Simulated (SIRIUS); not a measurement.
**A series of single points on Ti**

System: Ti (P6₃/mmc, 2 atoms in the cell).
Method: Kohn-Sham DFT of a periodic cell, PBEsol, dojo-sr-pbesol-0.4.1-standard, no spin polarisation (SIRIUS 7.12.0).

The 7 runs differ only in the geometry, by an even scaling of the cell at fixed fractional positions. The structure derives from an entry of the Crystallography Open Database.

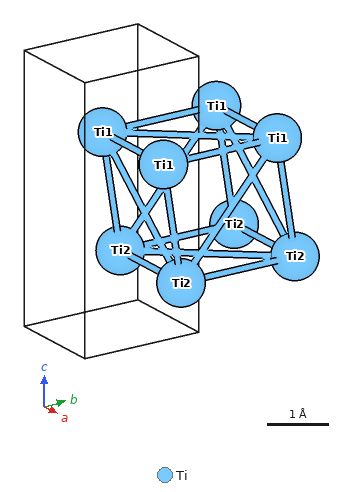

Figure 1. The structure of run 4 (ball-and-stick view of the cell of the calculation, repeated 2 × 2 × 1, seen slightly off an axis; atoms are numbered from 1 in the order of the input).

## Input of run 4
```
{
  "control": {
    "processing_unit": "cpu",
    "verbosity": 2,
    "num_bands_to_print": 20,
    "print_forces": true,
    "print_stress": true
  },
  "parameters": {
    "electronic_structure_method": "pseudopotential",
    "xc_functionals": ["XC_GGA_X_PBE_SOL", "XC_GGA_C_PBE_SOL"],
    "gk_cutoff": 9.2,
    "pw_cutoff": 18.4,
    "ngridk": [10, 10, 6],
    "shiftk": [0, 0, 0],
    "smearing": "fermi_dirac",
    "smearing_width": 0.0018374661,
    "num_bands": 20,
    "num_mag_dims": 0,
    "num_dft_iter": 100,
    "energy_tol": 1e-08,
    "density_tol": 1e-06
  },
  "iterative_solver": {
    "type": "davidson",
    "min_tolerance": 1e-10
  },
  "mixer": {
    "type": "anderson",
    "beta": 0.7,
    "max_history": 8
  },
  "settings": {
    "tol_ne": 1e-10,
    "pseudo_grid_cutoff": 6.5
  },
  "unit_cell": {
    "lattice_vectors": [
      [5.574692067646, 0.0, 0.0],
      [-2.787346033823, 4.827824948925, 0.0],
      [0.0, 0.0, 8.843918263249]
    ],
    "atom_coordinate_units": "lattice",
    "atom_types": ["Ti"],
    "atom_files": {
      "Ti": "Ti.json"
    },
    "atoms": {
      "Ti": [
        [0.6666666667, 0.3333333333, 0.75],
        [0.3333333333, 0.6666666667, 0.25]
      ]
    }
  }
}
```

Command:
```bash
upf_to_json Ti.upf
OMP_NUM_THREADS=1 sirius.scf --input=sirius.json --output=out.json --task=0
```

Lattice vectors (Å) and fractional positions of run 4:
```
   2.950000    0.000000    0.000000
  -1.475000    2.554775    0.000000
   0.000000    0.000000    4.680000
Ti  0.666667  0.333333  0.750000
Ti  0.333333  0.666667  0.250000
```

Run 6 differs from it as follows:
```diff
-      [5.574692067646, 0.0, 0.0],
-      [-2.787346033823, 4.827824948925, 0.0],
-      [0.0, 0.0, 8.843918263249]
+      [5.648051691795, 0.0, 0.0],
+      [-2.824025845803, 4.891356246961, 0.0],
+      [0.0, 0.0, 8.960298955068]
```

## Results, with one run withheld

| run | volume per atom (Å³) | free energy per atom, from the lowest run given (meV) | pressure (GPa) |
| --- | --- | --- | --- |
| 1 | 16.577 | 0.00 | 1.15 |
| 2 | 16.930 | 0.22 | −1.33 |
| 3 | 17.283 | 5.65 | −3.59 |
| 4 | 17.636 | 15.83 | −5.65 |
| 5 | 17.988 | 30.35 | −7.53 |
| 6 | 18.341 | ? | ? |
| 7 | 18.694 | 70.87 | −10.79 |

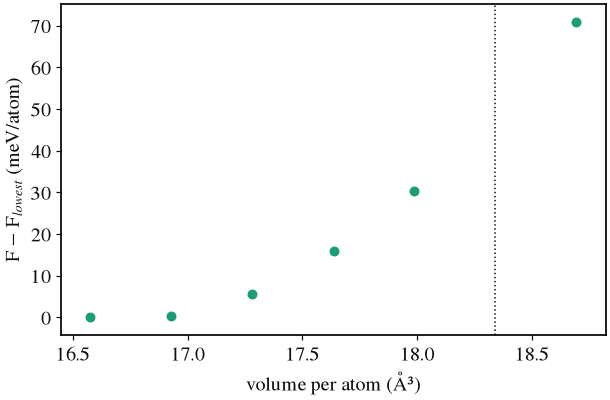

Figure 2. Free energy per atom of the runs given; the dotted line marks run 6.

Estimate the energy of run 6 from the others.

A cubic polynomial in V^(−2/3) (the Birch–Murnaghan form), fitted to the 6 runs given, misses them by at most 0.02 meV per atom. With x = V^(−2/3) − 0.14838 Å⁻², it reads F = 11.26 − 5352.8 x + 6.0942e+05 x² − 1.0215e+06 x³ (meV per atom). At run 6 it gives 48.81 meV per atom, and the run itself gives 48.82. The slope of the fit gives a pressure −dF/dV of −9.22 GPa there, and the run prints −9.24 GPa. The fit has its minimum at 16.739 Å³ per atom, where V d²F/dV² gives 118 GPa. Cell shape and fractional positions are held, so this is the stiffness under even scaling; the relaxed bulk modulus wasn't computed.

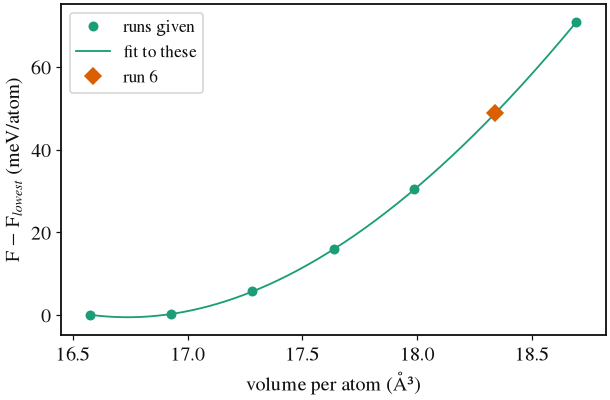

Figure 3. The fit and the withheld run.

## Some lines of the output (run 6)
```
[...]
[find] Efermi                         :       0.45704970
[find] Total energy                   :    -118.59744531 (Ha),    -237.19489062 (Ry)
[find] Free energy (E-TS)             :    -118.59818087 (Ha),    -237.19636173 (Ry)
[find] Efermi                         :       0.45705066
[find] Free energy (E-TS)             :    -118.59818087 (Ha),    -237.19636174 (Ry)
[find] Efermi                         :       0.45705100
[find] Total energy                   :    -118.59744532 (Ha),    -237.19489063 (Ry)
[find] Efermi                         :       0.45705048
[find] Total energy                   :    -118.59744531 (Ha),    -237.19489063 (Ry)
[find] Efermi                         :       0.45705003
[find] Efermi                         :       0.45704992
[find] Efermi                         :       0.45704951
[find] Total energy                   :    -118.59744530 (Ha),    -237.19489061 (Ry)
[find] Efermi                         :       0.45704917
```

Cost: 7 timed runs behind this (PBEsol single point; inputs of 2 atoms) took 96 s to 2 min of wall time each (median 1.7 min), on one thread of Intel Xeon Platinum 8259CL (Skylake/Cascade Lake). The hosts were shared with other jobs, which can slow a run.
